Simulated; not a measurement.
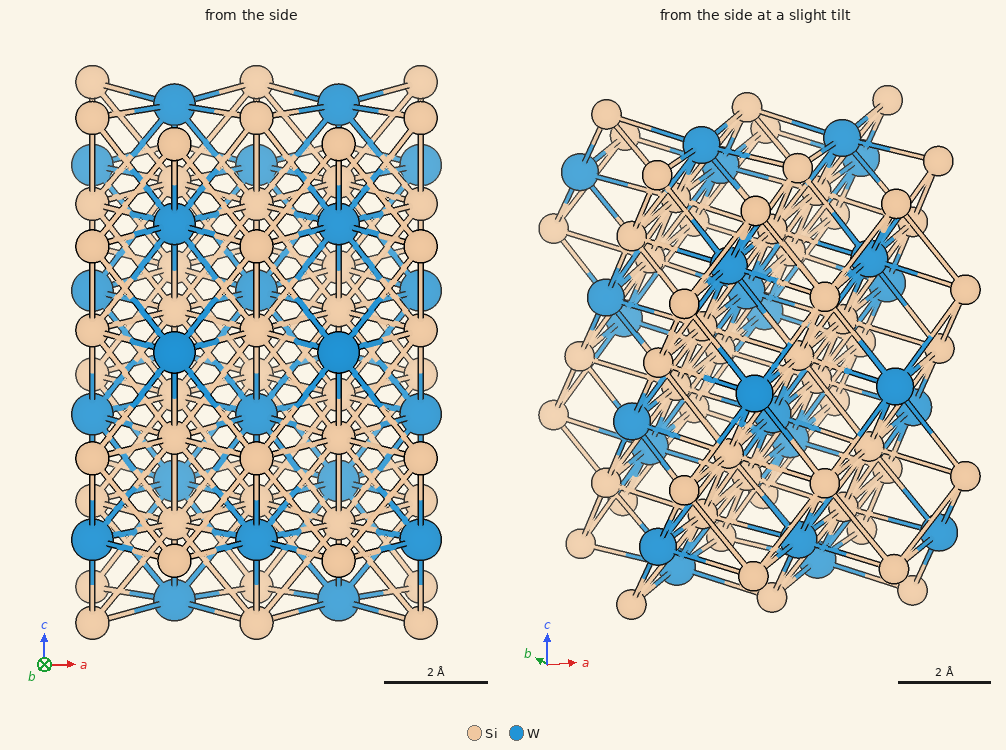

A ball-and-stick picture of a periodic slab, seen from the side and from the side at a slight tilt. The surface normal points up in side views; the vacuum is left out. 2×1 cells are drawn in the plane, with atoms at the edges repeated.

The cell holds 18 Si, 9 W. The slab was cut from bulk Si2W (I4/mmm).

Q: How far apart are the outermost atoms along the normal?

A: About 11 Å from the lowest to the highest atom.

Q: What is the orientation of the surface?

A: (1 0 2).

Theory: DFT r2SCAN, scalar-relativistic, plane waves, PAW. Numerical settings: plane waves up to 500 eV, 11×4×1 k-points, Gaussian smearing of 0.1 eV, no spin polarisation.

Q: What is the work function on either side?

A: 4.72 eV on both faces.

Source of the structure: a structure based on an entry of the Crystallography Open Database, from which, or from its relaxed cell, a slab was cut. The atoms were relaxed in a fixed cell with DFT r2SCAN, scalar-relativistic, plane waves, PAW.

The r2SCAN relaxation behind this (27 atoms in its input) took 6.9 min of wall time on 4 threads of Intel Xeon 6975P-C (Granite Rapids), with a peak memory of 5.4 GiB. The host was shared, so the time is rough. The program was a development build.
